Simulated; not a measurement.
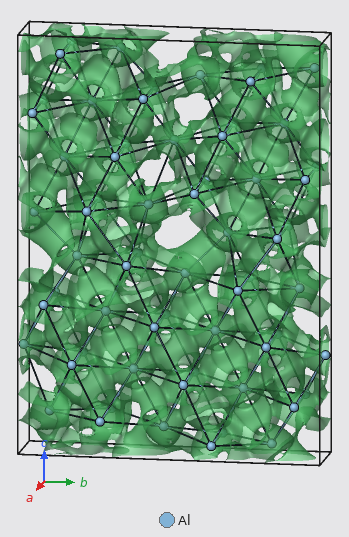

Figure. Al (interface cell). Isosurface of the electron localisation function at 0.55 (green), seen slightly off an axis. Core shells and regions of very low density are left out. Sticks mark near contacts.

Theory: DFT PBE, scalar-relativistic, plane waves, PAW.

In a PAW calculation such maps are meaningful between the atoms, not at the nuclei.

### Describe the localisation domains.

The surface consists of one network that runs through the whole crystal, counted in one cell of 42 atoms. Regions shared between cells count once. There are no localised bonds or lone pairs at this value. Profiles from the grid: Al–Al (2.68 Å): the ELF peaks at about 0.85 between the atoms. Al–Al (2.73 Å): the ELF peaks at about 0.75 between the atoms.

### Does the calculation give a band gap?

It has no gap at the Fermi level in this calculation.

A run of the PBE cell relaxation behind this (42 atoms in its input) took 20 min (wall time) on 4 threads of Arm Neoverse V1, with a peak memory of 3.3 GiB. The host was shared, and the program was a development build.
